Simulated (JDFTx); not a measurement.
## Geometry relaxation of AlNi (part 1 of 2)

AlNi (2 atoms in the cell), computed with Kohn-Sham DFT of a periodic cell, LDA, PseudoDojo-SR-PBE-0.5-standard, spin-polarised (JDFTx 1.7.0 (patched build)).

The structure derives from an entry of the Crystallography Open Database.

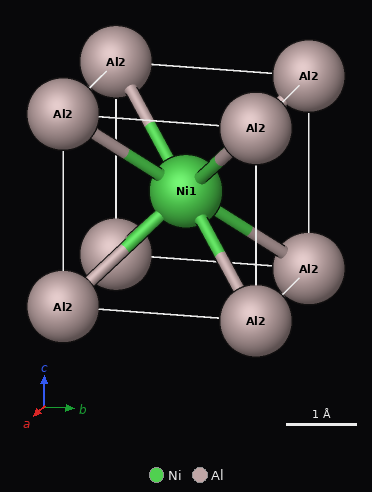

*The starting structure (ball-and-stick view of the cell of the calculation, seen slightly off an axis; atoms are numbered from 1 in the order of the input). An atom can appear more than once, as a periodic image.*

Near neighbours in the periodic cell (some may lie outside the picture): Ni has 8 Al at 2.50 Å; Al has 8 Ni at 2.50 Å.

Input file:
```
include AlNi.lattice
coords-type Lattice
include AlNi.ionpos

ion-species pseudo/Ni.upf
ion-species pseudo/Al.upf
elec-cutoff 49 392
elec-ex-corr lda-PW
kpoint-folding 4 4 4
elec-smearing Fermi 0.0018374661
elec-n-bands 17
spintype z-spin
initial-magnetic-moments Ni 1
elec-initial-magnetization 1 no
electronic-SCF nIterations 100 energyDiffThreshold 1e-09
electronic-minimize nIterations 30 energyDiffThreshold 1e-7
forces-output-coords Cartesian
lattice-minimize nIterations 40 energyDiffThreshold 1e-6

dump-name run.$VAR
dump End Ecomponents EigStats BandEigs Kpoints Forces Stress ElecDensity Dtot
```

File AlNi.lattice:
```
lattice \
    5.4443009650     0.0000000000     0.0000000000 \
    0.0000000000     5.4443009650     0.0000000000 \
    0.0000000000     0.0000000000     5.4443009650
```

File AlNi.ionpos:
```
ion Ni     0.5000000000     0.5000000000     0.5000000000 1
ion Al     0.0000000000     0.0000000000     0.0000000000 1
```

Launched with:
```bash
jdftx -c 1 -i AlNi.in -o AlNi.out
```

Output:
```
*************** JDFTx 1.7.0 (patched build) ***************

Input parsed successfully to the following command list (including defaults):
[... the input with its defaults ...]

---------- Setting up symmetries ----------

Found 48 point-group symmetries of the bravais lattice
Found 48 space-group symmetries with basis
Applied RMS atom displacement 0 bohrs to make symmetries exact.

---------- Initializing the Grid ----------
R =
[       5.4443            0            0  ]
[            0       5.4443            0  ]
[            0            0       5.4443  ]
unit cell volume = 161.371
G =
[    1.15408          0          0  ]
[          0    1.15408          0  ]
[          0          0    1.15408  ]
Minimum fftbox size, Smin = [  52  52  52  ]
Chosen fftbox size, S = [  54  54  54  ]

---------- Initializing tighter grid for wavefunction operations ----------
R =
[       5.4443            0            0  ]
[            0       5.4443            0  ]
[            0            0       5.4443  ]
unit cell volume = 161.371
G =
[    1.15408          0          0  ]
[          0    1.15408          0  ]
[          0          0    1.15408  ]
Minimum fftbox size, Smin = [  36  36  36  ]
Chosen fftbox size, S = [  36  36  36  ]

---------- Exchange Correlation functional ----------
Initalized Slater LDA exchange.
Initalized Perdew-Wang LDA correlation.

---------- Setting up pseudopotentials ----------
Width of ionic core gaussian charges (only for fluid interactions / plotting) set to 0

Reading pseudopotential file 'pseudo/Ni.upf':
  'Ni' pseudopotential, 'PBE' functional
  WARNING: this pseudopotential is for another kind of functional than that of the calculation, 'lda-PW'.
  Generated using ONCVPSP code by D. R. Hamann
  18 valence electrons, 4 orbitals, 6 projectors, 1001 radial grid points, with lMax = 2
    3S    l: 0   occupation:  2.0   eigenvalue: -4.081355
    3P    l: 1   occupation:  6.0   eigenvalue: -2.623460
    3D    l: 2   occupation:  8.0   eigenvalue: -0.326118
    4S    l: 0   occupation:  2.0   eigenvalue: -0.207378
  Core radius for overlap checks: 1.60 bohrs.

Reading pseudopotential file 'pseudo/Al.upf':
  'Al' pseudopotential, 'PBE' functional
  WARNING: this pseudopotential is for another kind of functional than that of the calculation, 'lda-PW'.
  Generated using ONCVPSP code by D. R. Hamann
  3 valence electrons, 2 orbitals, 6 projectors, 1001 radial grid points, with lMax = 2
    3S    l: 0   occupation:  2.0   eigenvalue: -0.284914
    3P    l: 1   occupation:  1.0   eigenvalue: -0.099668
  Core radius for overlap checks: 1.74 bohrs.

Initialized 2 species with 2 total atoms.

Folded 1 k-points by 4x4x4 to 64 k-points.

---------- Setting up k-points, bands, fillings ----------
Reduced to 10 k-points under symmetry.
Computing the number of bands and number of electrons
Calculating initial fillings.
nElectrons:  21.000000   nBands: 17   nStates: 20

----- Setting up reduced wavefunction bases (one per k-point) -----
average nbasis = 2644.453 , ideal nbasis = 2643.714

---------- Setting up ewald sum ----------
Optimum gaussian width for ewald sums = 1.934998 bohr.
Real space sum over 1331 unit cells with max indices [  5  5  5  ]
Reciprocal space sum over 2197 terms with max indices [  6  6  6  ]

---------- Allocating electronic variables ----------
Initializing wave functions:  linear combination of atomic orbitals
Note: number of bands (17) exceeds available atomic orbitals (14)
Ni (M=1) pseudo-atom majority spin occupations:   s ( 1 0.5 )  p ( 3 )  d ( 5 )
Ni (M=1) pseudo-atom minority spin occupations:   s ( 1 0 )  p ( 3 )  d ( 4.5 )
Al pseudo-atom occupations:   s ( 2 )  p ( 1 )
	FillingsUpdate:  mu: +1.280342098  nElectrons: 21.000000  magneticMoment: [ Abs: 0.16000  Tot: +0.15623 ]
LCAOMinimize: Iter:   0  F: -163.7149054488305353  |grad|_K:  1.597e-02  alpha:  1.000e+00
	FillingsUpdate:  mu: +1.276813889  nElectrons: 21.000000  magneticMoment: [ Abs: 0.15624  Tot: +0.15247 ]
LCAOMinimize: Iter:   1  F: -163.7920890487208112  |grad|_K:  1.713e-02  alpha:  4.888e-02  linmin: -3.693e-02  cgtest:  8.838e-01
LCAOMinimize: 	Wrong curvature in test step, increasing alphaT to 1.466515e-01.
[... 54 lines of inner loops ...]
LCAOMinimize: Iter:  22  F: -166.1265406981380011  |grad|_K:  1.542e-05  alpha:  5.469e-01  linmin: -3.210e-05  cgtest: -7.951e-02
	FillingsUpdate:  mu: +0.550704114  nElectrons: 21.000000  magneticMoment: [ Abs: 0.09638  Tot: -0.07608 ]
LCAOMinimize: Iter:  23  F: -166.1265409399718749  |grad|_K:  2.614e-06  alpha:  3.521e-01  linmin:  2.864e-05  cgtest:  9.900e-02
LCAOMinimize: Converged (|Delta F|<1.000000e-06 for 2 iters).

--------- Lattice Minimization ---------

-------- Electronic minimization -----------
Will mix electronic density at each iteration.
	FillingsUpdate:  mu: +0.550704114  nElectrons: 21.000000  magneticMoment: [ Abs: 0.09638  Tot: -0.07608 ]
	FillingsUpdate:  mu: +0.536589730  nElectrons: 21.000000  magneticMoment: [ Abs: 0.09638  Tot: -0.07608 ]
SCF: Cycle:  0   F: -166.120591726708540   dF: +5.949e-03   |Residual|: 3.115e-01   |deigs|: 3.725e-01
	FillingsUpdate:  mu: +0.482514987  nElectrons: 21.000000  magneticMoment: [ Abs: 0.02604  Tot: +0.00526 ]
SCF: Cycle:  1   F: -166.075107267088441   dF: +4.548e-02   |Residual|: 3.045e-01   |deigs|: 9.285e-02
	FillingsUpdate:  mu: +0.502752374  nElectrons: 21.000000  magneticMoment: [ Abs: 0.01579  Tot: +0.00207 ]
SCF: Cycle:  2   F: -166.219771276005503   dF: -1.447e-01   |Residual|: 3.060e-02   |deigs|: 5.481e-02
	FillingsUpdate:  mu: +0.505137349  nElectrons: 21.000000  magneticMoment: [ Abs: 0.00884  Tot: -0.00046 ]
SCF: Cycle:  3   F: -166.219055976904286   dF: +7.153e-04   |Residual|: 3.086e-02   |deigs|: 3.772e-03
	FillingsUpdate:  mu: +0.502940227  nElectrons: 21.000000  magneticMoment: [ Abs: 0.00329  Tot: -0.00105 ]
SCF: Cycle:  4   F: -166.220072544774723   dF: -1.017e-03   |Residual|: 2.806e-03   |deigs|: 4.598e-03
	FillingsUpdate:  mu: +0.503111803  nElectrons: 21.000000  magneticMoment: [ Abs: 0.00117  Tot: +0.00024 ]
SCF: Cycle:  5   F: -166.220083096825135   dF: -1.055e-05   |Residual|: 1.087e-03   |deigs|: 3.691e-04
	FillingsUpdate:  mu: +0.503177811  nElectrons: 21.000000  magneticMoment: [ Abs: 0.00086  Tot: +0.00022 ]
SCF: Cycle:  6   F: -166.220084155251186   dF: -1.058e-06   |Residual|: 2.875e-04   |deigs|: 1.859e-04
	FillingsUpdate:  mu: +0.503143242  nElectrons: 21.000000  magneticMoment: [ Abs: 0.00021  Tot: +0.00003 ]
SCF: Cycle:  7   F: -166.220084522505431   dF: -3.673e-07   |Residual|: 1.091e-04   |deigs|: 1.013e-04
	FillingsUpdate:  mu: +0.503149181  nElectrons: 21.000000  magneticMoment: [ Abs: 0.00005  Tot: +0.00001 ]
SCF: Cycle:  8   F: -166.220084611969867   dF: -8.946e-08   |Residual|: 3.400e-05   |deigs|: 6.571e-05
	FillingsUpdate:  mu: +0.503150318  nElectrons: 21.000000  magneticMoment: [ Abs: 0.00003  Tot: -0.00000 ]
SCF: Cycle:  9   F: -166.220084640517939   dF: -2.855e-08   |Residual|: 1.665e-05   |deigs|: 4.599e-05
	FillingsUpdate:  mu: +0.503148670  nElectrons: 21.000000  magneticMoment: [ Abs: 0.00002  Tot: -0.00001 ]
SCF: Cycle: 10   F: -166.220084645579988   dF: -5.062e-09   |Residual|: 5.655e-06   |deigs|: 5.749e-05
	FillingsUpdate:  mu: +0.503149156  nElectrons: 21.000000  magneticMoment: [ Abs: 0.00001  Tot: -0.00000 ]
SCF: Cycle: 11   F: -166.220084647271875   dF: -1.692e-09   |Residual|: 3.388e-06   |deigs|: 1.679e-04
	FillingsUpdate:  mu: +0.503149107  nElectrons: 21.000000  magneticMoment: [ Abs: 0.00000  Tot: -0.00000 ]
SCF: Cycle: 12   F: -166.220084647605347   dF: -3.335e-10   |Residual|: 3.356e-06   |deigs|: 8.842e-05
	FillingsUpdate:  mu: +0.503149143  nElectrons: 21.000000  magneticMoment: [ Abs: 0.00001  Tot: -0.00000 ]
SCF: Cycle: 13   F: -166.220084647711644   dF: -1.063e-10   |Residual|: 2.344e-06   |deigs|: 4.998e-05
SCF: Converged (|Delta E|<1.000000e-09 for 2 iters).

Setting wave functions to eigenvectors of Hamiltonian
# Lattice vectors:
R =
[       5.4443            0            0  ]
[            0       5.4443            0  ]
[            0            0       5.4443  ]
unit cell volume = 161.371

# Strain tensor in Cartesian coordinates:
[            0            0            0  ]
[            0            0            0  ]
[            0            0            0  ]

# Stress tensor in Cartesian coordinates [Eh/a0^3]:
[  0.000254803            0            0  ]
[            0  0.000254803            0  ]
[            0            0  0.000254803  ]

# Ionic positions in lattice coordinates:
ion Ni   0.500000000000000   0.500000000000000   0.500000000000000 1
ion Al   0.000000000000000   0.000000000000000   0.000000000000000 1

# Forces in Cartesian coordinates:
force Ni   0.000000000000000   0.000000000000000   0.000000000000000 1
force Al  -0.000000000000000  -0.000000000000000   0.000000000000000 1

# Energy components:
   Eewald =      -94.7255811224300430
       EH =       63.7387403556510250
     Eloc =     -170.2721576925685838
      Enl =      -25.8841984161139322
      Exc =      -22.2626324614722506
 Exc_core =        3.6550309841949109
       KE =       79.5311232453099848
-------------------------------------
     Etot =     -166.2196751074288841
       TS =        0.0004095402827674
-------------------------------------
        F =     -166.2200846477116443

LatticeMinimize: Iter:   0  F: -166.220084647711644  |grad|_K:  1.308e-02

#--- Lowdin population analysis ---
# oxidation-state Ni +0.511
# magnetic-moments Ni -0.000
# oxidation-state Al -0.310
# magnetic-moments Al +0.000

-------- Electronic minimization -----------
Will mix electronic density at each iteration.
	FillingsUpdate:  mu: +0.503149143  nElectrons: 21.000000  magneticMoment: [ Abs: 0.00000  Tot: -0.00000 ]
	FillingsUpdate:  mu: +0.505706193  nElectrons: 21.000000  magneticMoment: [ Abs: 0.00000  Tot: -0.00000 ]
SCF: Cycle:  0   F: -166.220246541809729   dF: -5.321e-05   |Residual|: 8.906e-04   |deigs|: 8.850e-05
	FillingsUpdate:  mu: +0.505542439  nElectrons: 21.000000  magneticMoment: [ Abs: 0.00002  Tot: -0.00000 ]
SCF: Cycle:  1   F: -166.220246068979293   dF: +4.728e-07   |Residual|: 1.420e-03   |deigs|: 3.053e-04
	FillingsUpdate:  mu: +0.505617391  nElectrons: 21.000000  magneticMoment: [ Abs: 0.00001  Tot: +0.00000 ]
SCF: Cycle:  2   F: -166.220247990156651   dF: -1.921e-06   |Residual|: 5.264e-04   |deigs|: 1.589e-04
	FillingsUpdate:  mu: +0.505639794  nElectrons: 21.000000  magneticMoment: [ Abs: 0.00002  Tot: +0.00000 ]
SCF: Cycle:  3   F: -166.220248034451231   dF: -4.429e-08   |Residual|: 3.617e-04   |deigs|: 8.355e-05
	FillingsUpdate:  mu: +0.505626283  nElectrons: 21.000000  magneticMoment: [ Abs: 0.00001  Tot: -0.00000 ]
SCF: Cycle:  4   F: -166.220248116041205   dF: -8.159e-08   |Residual|: 5.756e-05   |deigs|: 4.553e-05
	FillingsUpdate:  mu: +0.505619732  nElectrons: 21.000000  magneticMoment: [ Abs: 0.00001  Tot: +0.00000 ]
SCF: Cycle:  5   F: -166.220248105875328   dF: +1.017e-08   |Residual|: 1.420e-04   |deigs|: 2.957e-05
	FillingsUpdate:  mu: +0.505624193  nElectrons: 21.000000  magneticMoment: [ Abs: 0.00000  Tot: +0.00000 ]
SCF: Cycle:  6   F: -166.220248117434267   dF: -1.156e-08   |Residual|: 3.904e-05   |deigs|: 3.033e-05
	FillingsUpdate:  mu: +0.505624931  nElectrons: 21.000000  magneticMoment: [ Abs: 0.00000  Tot: +0.00000 ]
SCF: Cycle:  7   F: -166.220248118385030   dF: -9.508e-10   |Residual|: 1.376e-05   |deigs|: 2.751e-05
	FillingsUpdate:  mu: +0.505625526  nElectrons: 21.000000  magneticMoment: [ Abs: 0.00000  Tot: +0.00000 ]
SCF: Cycle:  8   F: -166.220248118578553   dF: -1.935e-10   |Residual|: 4.466e-06   |deigs|: 2.297e-05
SCF: Converged (|Delta E|<1.000000e-09 for 2 iters).

Setting wave functions to eigenvectors of Hamiltonian
LatticeMinimize: 	Wolfe criterion not satisfied: alpha: 1  (E-E0)/|gdotd0|: -0.955303  gdotd/gdotd0: 0.907945 (taking cubic step)

-------- Electronic minimization -----------
Will mix electronic density at each iteration.
	FillingsUpdate:  mu: +0.505625526  nElectrons: 21.000000  magneticMoment: [ Abs: 0.00000  Tot: -0.00000 ]
	FillingsUpdate:  mu: +0.510774846  nElectrons: 21.000000  magneticMoment: [ Abs: 0.00000  Tot: -0.00000 ]
SCF: Cycle:  0   F: -166.220521896172244   dF: -2.143e-04   |Residual|: 1.809e-03   |deigs|: 1.687e-04
	FillingsUpdate:  mu: +0.510441494  nElectrons: 21.000000  magneticMoment: [ Abs: 0.00002  Tot: -0.00000 ]
SCF: Cycle:  1   F: -166.220519919393411   dF: +1.977e-06   |Residual|: 2.876e-03   |deigs|: 6.151e-04
	FillingsUpdate:  mu: +0.510594087  nElectrons: 21.000000  magneticMoment: [ Abs: 0.00001  Tot: +0.00000 ]
SCF: Cycle:  2   F: -166.220527813985171   dF: -7.895e-06   |Residual|: 1.055e-03   |deigs|: 3.169e-04
	FillingsUpdate:  mu: +0.510639899  nElectrons: 21.000000  magneticMoment: [ Abs: 0.00003  Tot: +0.00000 ]
SCF: Cycle:  3   F: -166.220527991837486   dF: -1.779e-07   |Residual|: 7.276e-04   |deigs|: 1.594e-04
	FillingsUpdate:  mu: +0.510612148  nElectrons: 21.000000  magneticMoment: [ Abs: 0.00000  Tot: -0.00000 ]
SCF: Cycle:  4   F: -166.220528325793595   dF: -3.340e-07   |Residual|: 1.139e-04   |deigs|: 8.062e-05
	FillingsUpdate:  mu: +0.510598426  nElectrons: 21.000000  magneticMoment: [ Abs: 0.00001  Tot: +0.00000 ]
SCF: Cycle:  5   F: -166.220528279858968   dF: +4.593e-08   |Residual|: 2.964e-04   |deigs|: 4.330e-05
	FillingsUpdate:  mu: +0.510608047  nElectrons: 21.000000  magneticMoment: [ Abs: 0.00000  Tot: -0.00000 ]
SCF: Cycle:  6   F: -166.220528331400317   dF: -5.154e-08   |Residual|: 7.612e-05   |deigs|: 3.373e-05
	FillingsUpdate:  mu: +0.510609502  nElectrons: 21.000000  magneticMoment: [ Abs: 0.00000  Tot: -0.00000 ]
SCF: Cycle:  7   F: -166.220528335113755   dF: -3.713e-09   |Residual|: 2.546e-05   |deigs|: 2.013e-05
	FillingsUpdate:  mu: +0.510610757  nElectrons: 21.000000  magneticMoment: [ Abs: 0.00000  Tot: -0.00000 ]
SCF: Cycle:  8   F: -166.220528335778312   dF: -6.646e-10   |Residual|: 1.157e-05   |deigs|: 1.487e-05
	FillingsUpdate:  mu: +0.510610515  nElectrons: 21.000000  magneticMoment: [ Abs: 0.00000  Tot: -0.00000 ]
SCF: Cycle:  9   F: -166.220528335897001   dF: -1.187e-10   |Residual|: 9.586e-06   |deigs|: 1.619e-05
SCF: Converged (|Delta E|<1.000000e-09 for 2 iters).

Setting wave functions to eigenvectors of Hamiltonian
# Lattice vectors:
R =
[      5.42166            0            0  ]
[            0      5.42166            0  ]
[            0            0      5.42166  ]
unit cell volume = 159.367

# Strain tensor in Cartesian coordinates:
[  -0.00415783            0            0  ]
[            0  -0.00415783            0  ]
[            0            0  -0.00415783  ]

# Stress tensor in Cartesian coordinates [Eh/a0^3]:
[  0.000186599            0            0  ]
[            0  0.000186599            0  ]
[            0            0  0.000186599  ]

# Ionic positions in lattice coordinates:
ion Ni   0.500000000000000   0.500000000000000   0.500000000000000 1
ion Al  -0.000000000000000   0.000000000000000  -0.000000000000000 1

# Forces in Cartesian coordinates:
force Ni   0.000000000000000   0.000000000000000   0.000000000000000 1
force Al  -0.000000000000000  -0.000000000000000  -0.000000000000000 1

# Energy components:
   Eewald =      -95.1210780809744705
       EH =       63.4850943098816032
     Eloc =     -169.6335323644886159
      Enl =      -25.8770756969067648
      Exc =      -22.2710102448062379
 Exc_core =        3.6550311190425826
       KE =       79.5424551707205154
-------------------------------------
     Etot =     -166.2201157875313697
       TS =        0.0004125483656395
-------------------------------------
        F =     -166.2205283358970007

LatticeMinimize: Iter:   1  F: -166.220528335897001  |grad|_K:  9.461e-03  alpha:  3.000e+00  linmin: -1.000e+00
```
